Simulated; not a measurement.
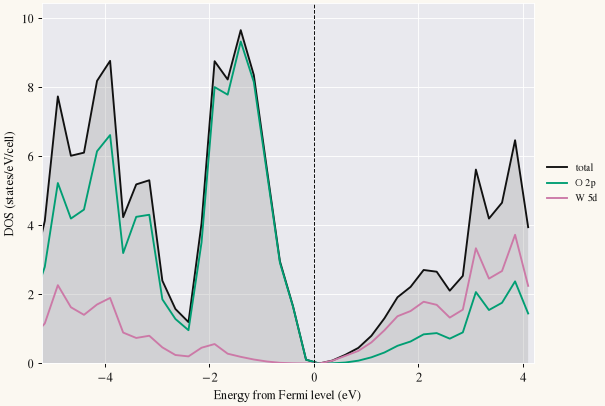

Density of states of WO₃, space group P4/nmm, 8 atoms in the cell. Method: DFT with PBE, PAW plane waves, no spin polarisation, 5×5×7 k mesh. Energies are counted from the Fermi level. The partial curves are projected on Löwdin-orthogonalised atomic shells.

There is a gap; over the k points computed it is 0.40 eV. By projected weight, the top eV of the valence band is O 2p almost alone; the bottom eV of the conduction band is W 5d (80 %) and O 2p (20 %). The gap is of charge-transfer type, from anion p to metal d states.

The atoms aren't at rest in this cell (largest force 4.3 eV/Å), so the relaxed material can differ. Spin-orbit coupling is left out, which matters for W.

The run behind this (8 atoms in its input) took 2.1 min of wall time on one thread (processor not recorded). The program was a development build.
